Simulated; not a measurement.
Band-structure calculation of Ni3Si

The run: band-structure calculation of Ni3Si (4 atoms in the cell). Method and program: DFT PBE, scalar-relativistic, plane waves, PAW, no spin polarisation.

The structure comes from a database or a generator, so it may or may not be a known phase. Figures and captions count atoms from 1; the log counts them from 0 in places.

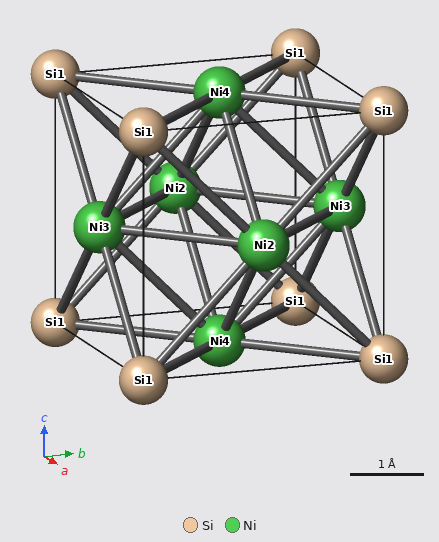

Fig. 1: The structure (ball-and-stick view of the cell of the calculation, seen slightly off an axis; atoms are numbered from 1 in the order of the input). An atom can appear more than once, as a periodic image.

**Input file**
```yaml
crystal:
  lattice:
    - [3.5063093255, 0.0, 0.0]
    - [0.0, 3.5063093255, 0.0]
    - [0.0, 0.0, 3.5063093255]
  atoms:
    - { symbol: Si, position: [0.0, 0.0, 0.0] }
    - { symbol: Ni, position: [0.0, 0.5, 0.5] }
    - { symbol: Ni, position: [0.5, 0.0, 0.5] }
    - { symbol: Ni, position: [0.5, 0.5, 0.0] }
basis:
  ecutwfc: 420
kpoints:
  mp_grid: { grid: [14, 14, 14] }
  band_path:
    path:
      - [[0.0, 0.0, 0.0], [0.0, 0.5, 0.0], [0.5, 0.5, 0.0], [0.0, 0.0, 0.0], [0.5, 0.5, 0.5], [0.0, 0.5, 0.0]]
      - [[0.5, 0.5, 0.5], [0.5, 0.5, 0.0]]
    npoints: 14
hamiltonian:
  xc: pbe
scf:
  occupations: { method: gaussian, width: 0.1 }
  n_extra_bands: 10
output:
  forces: true
  stress: true
  eigenvalues: true
  populations: true
  dos: { projected: true, de: 0.02, nscf_kmesh: { grid: [17, 17, 17] } }
  bader: true
  write_density: true
  write_potential: true
  elf: true
  volumetric_format: npy
```

Run on 1 thread of Intel Xeon @ 2.50GHz (Skylake/Cascade Lake), 189 GiB of memory available, shared host.

Launched with:
```bash
dft run input.yaml --threads 1 --pin off --max-ram 2560MiB --backend cpu --events-out ev --progress --plain --runs-dir out
```

**What the program printed**
```
scf.n_extra_bands = 10 over 29 filled bands (N_el = 58.0): the run solves 39 bands
Engine: dft, x86_64-unknown-linux-gnu
Pseudopotentials: kind: paw
Pseudopotential: Si, paw, valence charge 4, recommended cutoff 420 eV (normal), Si.paw
Pseudopotential: Ni, paw, valence charge 18, recommended cutoff 420 eV (normal), Ni.paw
Functional definition: PBE
  parameter kappa = 0.804
  parameter beta = 0.06672455060314922
  exchange = pbe_x(kappa = kappa, mu = beta*pi^2/3)
  correlation = pbe_c(beta = beta)
Crystal: 4 atoms, lattice volume = 43.107 Å³
Basis set: ecut = 420 eV, 847 PW (Γ), exchange–correlation on 48×48×48 points (8 copies of the dense FFT grid, shifted against one another)
Bands: 39, of which v1, the nominal top of the filled ones, is band 29 counted from 1 (28 counted from 0)
Symmetry: 48 space group operations
Space group: Pm-3m (ITA 221), of the structure as read, at distance tolerance 3.5e-5 Å
k-points: 120 of 2744
Non-local potential: Si, projectors of the file, l = 0: 2, l = 1: 2, l = 2: 2
Non-local potential: Ni, projectors of the file, l = 0: 3, l = 1: 2, l = 2: 3, l = 3: 1
PAW form: soft (Blöchl's): semilocal exchange-correlation on the pseudo side does not see the compensation charge
PAW one-centre angular grid: Si, 110 points (default); XC on 64 Gauss nodes
PAW one-centre angular grid: Ni, 590 points (default); XC on 64 Gauss nodes
Initial density: superposition of atomic densities (neutral atoms: chi_scale 0, normalization atom), corrected by the library's trained network
Initial wavefunctions: pseudopotential atomic-orbital guess
Functional: x = pbe(κ = 0.804, μ = 0.2195149727645171), c = pbe(β = 0.06672455060314922)
SCF iter   1: F=—  HF=-18156.806676 eV  |F-HF|=—  |Δ(HF+E_count)|=         —  Δρ=3.31e-3  dr2=4.58e-3  ethr=1.77e-3  ⟨swp⟩=5.2  Hψ=17722  notcnv=0  defer=36
preconditioner: auto → Kerker (q_TF=auto, 2.867 Å⁻¹)  [metal: Δε(μ)=0.018 eV  Ē_g=10.269 eV  σ=0.100 eV  W_gap=0.10  n_scr=18 (ndim 8)  ℏωp=33.0 eV  f_vac=0.001  D(μ)=2.01/eV (n_scr^D=18)]
SCF iter   2: F=—  HF=-18156.806357 eV  |F-HF|=—  |Δ(HF+E_count)|=   3.19e-4  Δρ=1.93e-3  dr2=1.85e-3  ethr=7.90e-6  ⟨swp⟩=2.0  Hψ=7991  notcnv=0  defer=97
SCF iter   3: F=—  HF=-18156.806013 eV  |F-HF|=—  |Δ(HF+E_count)|=   3.44e-4  Δρ=9.80e-4  dr2=3.87e-4  ethr=3.19e-6  ⟨swp⟩=2.5  Hψ=6143  notcnv=0  defer=97
SCF iter   4: F=—  HF=-18156.805941 eV  |F-HF|=—  |Δ(HF+E_count)|=   7.20e-5  Δρ=3.63e-4  dr2=6.35e-5  ethr=6.68e-7  ⟨swp⟩=1.2  Hψ=4621  notcnv=0  defer=97
SCF iter   5: F=—  HF=-18156.805864 eV  |F-HF|=—  |Δ(HF+E_count)|=   7.66e-5  Δρ=7.80e-5  dr2=2.82e-6  ethr=1.09e-7  ⟨swp⟩=1.9  Hψ=5363  notcnv=0  defer=97
SCF iter   6: F=-18156.805864 eV  HF=-18156.805864 eV  |F-HF|=3.81e-8  |Δ(HF+E_count)|=   4.14e-7  Δρ=1.50e-5  dr2=7.58e-8  ethr=1.72e-10  ⟨swp⟩=11.5  Hψ=35963  notcnv=0
SCF 1 converged in 6 iterations: F = -18156.805864 eV  dr2 = 7.58e-8
  greatest PAW one-centre occupation: 1.001 electrons in one spin orbital (limit 2), on the Ni atom at site 2 (counted from 0), in its partial waves of l = 1
```

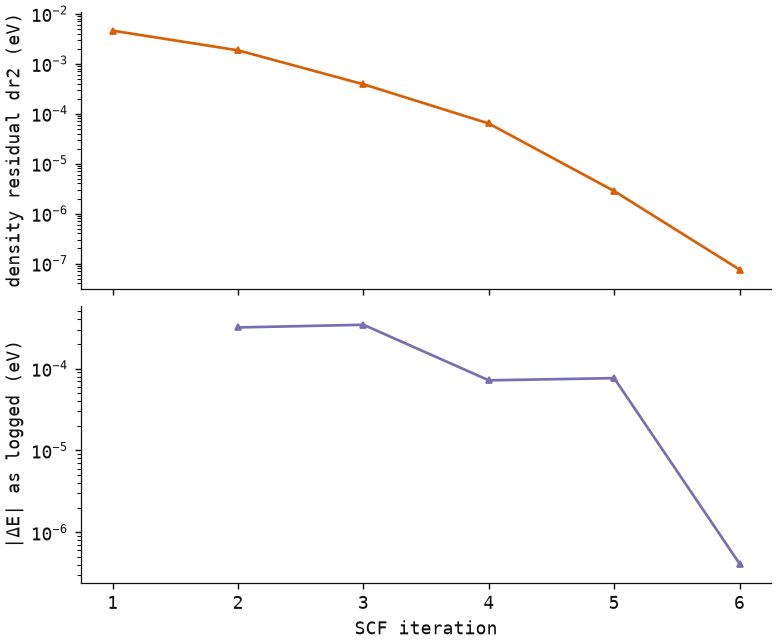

Fig. 2: Convergence of the self-consistent field: density residual dr2 and size of the energy change against the SCF iteration. The residual falls at every step.

```
NSCF: frozen V_eff on 86 k-points
NSCF: frozen V_eff on 165 k-points
SCF converged after 6 iterations
Free energy (F): -18156.805864 eV
Harris-Foulkes:  -18156.805864 eV  (|F-HF|=3.81e-8)
Internal energy: -18156.795665 eV  (E = F + TS)
E sigma→0 (E₀):  -18156.800764 eV
Entropy (-TS):   -0.010199 eV (-2.550 meV/atom)
Fermi energy:    17.510800 eV
--- Per-component energies (eV) ---
  E_band       = -844.877050
  E_kinetic    = 895.848016
  E_local      = -11627.959316  (includes V_loc(G=0)·N_el)
  E_nonlocal   = 1931.862065
  E_hartree    = 4958.713615
  E_xc         = -313.170001
  E_vxc        = -379.744252  (∫ρ·V_xc dr)
  E_paw        = -5403.885722  (= ΣΔE_a)
  E_vpaw       = -1582.306019  (= ΣTr[D̂ρ^β])
  E_aug_tail   = 0.001554  (compensation charges beyond the density's cutoff)
  E_ewald      = -8598.205876
  E_smearing   = -0.010199  (= −TS)
  E_closure    = -0.000000  (closes the sum)
  Σ components = -18156.805864   (vs F -18156.805864, Δ=0.00e0)
--- Forces (eV/Å), atoms counted from 1 ---
  atom   1  Si    -0.00000000    -0.00000000    -0.00000000
  atom   2  Ni     0.00000000    -0.00000000     0.00000000
  atom   3  Ni     0.00000000    -0.00000000     0.00000000
  atom   4  Ni     0.00000000     0.00000000     0.00000000
  max |Σ_I F_I| component: 7.81e-29 eV/Å
--- Stress (GPa, compression-positive) ---
        0.000353       0.000000      -0.000000
       -0.000000       0.000353       0.000000
        0.000000       0.000000       0.000353
  P = ⅓ Tr σ = 0.0004 GPa (0.004 kbar)
--- Band table (eV; the first three rows and the last of 120) ---
  k-point 0: bands = ["-85.6790", "-85.6432", "-85.6432", "-46.1510", "-46.1510", "-46.1510", "-46.0946", "-46.0946", "-46.0946", "-45.9326", "-45.9326", "-45.9326", "5.5178", "12.5786", "13.4199", "13.4199", "13.9449", "13.9449", "13.9449", "15.9552", "15.9552", "15.9552", "16.5654", "16.5654", "16.5654", "16.8838", "16.8838", "17.2183", "17.5445", "17.5445", "17.5445", "22.2983", "23.7999", "23.7999", "28.0068", "28.0068", "28.0068", "31.4283", "31.4283"]
  k-point 1: bands = ["-85.6786", "-85.6436", "-85.6432", "-46.1501", "-46.1501", "-46.1497", "-46.0949", "-46.0949", "-46.0947", "-45.9341", "-45.9333", "-45.9333", "5.5778", "12.5925", "13.3315", "13.4628", "13.9396", "13.9396", "13.9625", "15.8128", "15.8128", "15.9359", "16.3651", "16.6553", "16.6553", "16.8849", "16.8982", "17.1933", "17.5445", "17.6509", "17.6509", "22.4507", "23.7876", "23.9855", "27.8189", "27.8189", "27.8525", "30.5502", "30.5502"]
  k-point 2: bands = ["-85.6774", "-85.6448", "-85.6432", "-46.1473", "-46.1473", "-46.1460", "-46.0958", "-46.0958", "-46.0949", "-45.9384", "-45.9351", "-45.9351", "5.7559", "12.5602", "13.1161", "13.5880", "13.9213", "13.9213", "14.0137", "15.5814", "15.5814", "15.8798", "16.0065", "16.7061", "16.7061", "16.8519", "16.8864", "17.1203", "17.5447", "17.9993", "17.9993", "22.6709", "23.7510", "24.6088", "27.1779", "27.1779", "27.5111", "30.2299", "30.2299"]
  k-point 119: bands = ["-85.6550", "-85.6550", "-85.6550", "-46.1750", "-46.1750", "-46.1750", "-46.0992", "-46.0407", "-46.0407", "-46.0407", "-45.9005", "-45.9005", "9.3249", "13.1979", "13.1979", "13.1979", "13.7287", "13.7287", "13.7287", "15.2916", "15.2916", "15.2916", "16.0530", "16.0530", "16.0530", "16.2669", "16.2669", "17.0160", "17.3064", "17.3064", "17.3064", "18.7200", "21.4917", "21.4917", "21.4917", "33.9701", "33.9701", "34.4789", "34.4789"]
--- Löwdin populations: 4 sites ---
  site symbol       q [e]
     0     Si      4.4042
     1     Ni     17.6343
     2     Ni     17.6343
     3     Ni     17.6343
  spilling = 0.011944 (of n_electrons = 58.000000)
--- Bader charges: 4 sites ---
  site symbol  charge [e]  shift [e]
     0     Si      0.4198     0.0074
     1     Ni     -0.1399     0.0025
     2     Ni     -0.1399     0.0025
     3     Ni     -0.1399     0.0025
  estimated error of the sums over rays = 3.6e-4 e
```

**File bader_charges.tsv**
```
# site	symbol	x_ang	y_ang	z_ang	partial_charge_e	electrons	volume_ang3	relative_density_drop	shared_charge_e	partial_wave_shift_e
# quadrature_error_electrons = 3.6e-4
0	Si	0.0000	0.0000	0.0000	0.41979	13.58021	11.10	-	0.41979	0.00738
1	Ni	0.0000	1.7532	1.7532	-0.13993	28.13993	10.67	-	-0.13993	0.00246
2	Ni	1.7532	0.0000	1.7532	-0.13993	28.13993	10.67	-	-0.13993	0.00246
3	Ni	1.7532	1.7532	0.0000	-0.13993	28.13993	10.67	-	-0.13993	0.00246
```

**File populations.tsv**
```
# site	symbol	l	j	q
# orbitals = lowdin
# n_electrons = 58.000000
# spilling = 0.011944
0	Si	0_3S	-	1.458272
0	Si	1_3P	-	2.945923
1	Ni	0_3S	-	1.992455
1	Ni	0_4S	-	0.740443
1	Ni	1_3P	-	5.996374
1	Ni	2_3D	-	8.905077
2	Ni	0_3S	-	1.992455
2	Ni	0_4S	-	0.740443
2	Ni	1_3P	-	5.996374
2	Ni	2_3D	-	8.905077
3	Ni	0_3S	-	1.992455
3	Ni	0_4S	-	0.740443
3	Ni	1_3P	-	5.996374
3	Ni	2_3D	-	8.905077
```

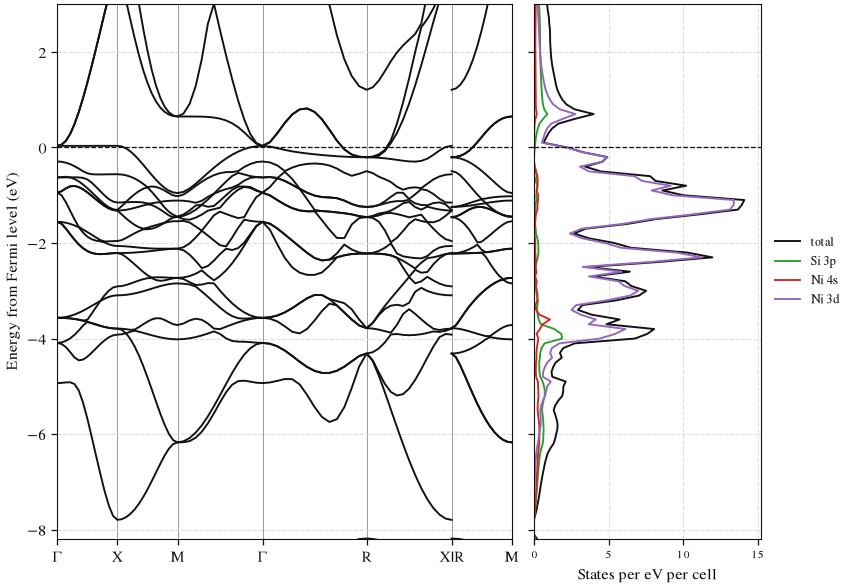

Fig. 3: Band structure along Γ–X–M–Γ–R–X|R–M and density of states (projected on Löwdin-orthogonalised atomic shells), with energies from the Fermi level. Bands cross the Fermi level: a metal at this level of theory.

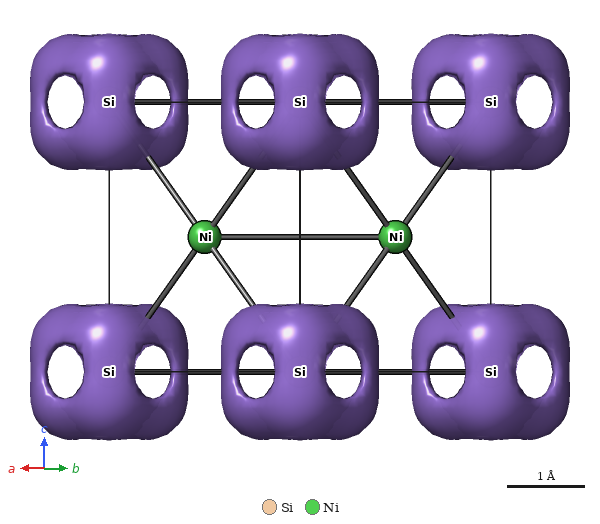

Fig. 4: Isosurface of the electron localisation function at 0.6 (purple), seen along [110]. Only the valence region is drawn (cores and ρ < 0.01 e/Å³ removed). Sticks mark near contacts. The outline is the cell set on symmetry axes. Values along some short contacts: Si–Ni (2.48 Å): the ELF is about 0.40 at the midpoint. Ni–Ni (2.48 Å): the ELF is about 0.25 at the midpoint; no shared electron pair. In a PAW calculation such maps are meaningful between the atoms, not at the nuclei.

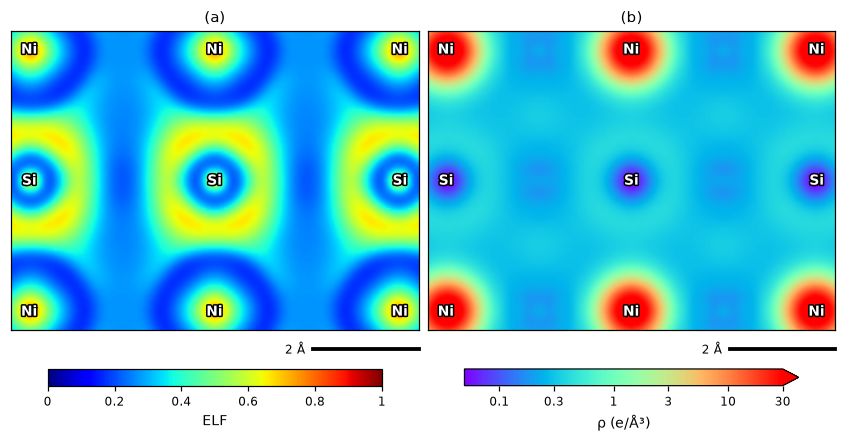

Fig. 5: (a) electron localisation function; (b) valence charge density (pseudo) on the (110) plane of the conventional cell. Atoms in the plane: Si and Ni. Si–Ni (2.48 Å): the density is about 0.36 e/Å³ at the midpoint; the ELF is about 0.40 at the midpoint. Away from the nuclei the density in this plane falls to 0.18 e/Å³ at its lowest. The strong features right at Ni lie inside the PAW spheres (semicore, d or f shells) and say nothing about bonding.

**Results in brief**

```csv
quantity,value
outcome,converged
space group (tolerance 0.01 Å),Pm-3m (221)
electrons treated,58
free energy,−18156.8059 eV
Fermi energy,17.511 eV
gap on the k-point mesh,none (metallic)
pressure,0.00 GPa
largest force (length of the vector),under 0.001 eV/Å
wall time,91 s
peak memory,0.47 GiB
```

**Notes**

The run has no spin polarisation, so a magnetic state may lie lower.
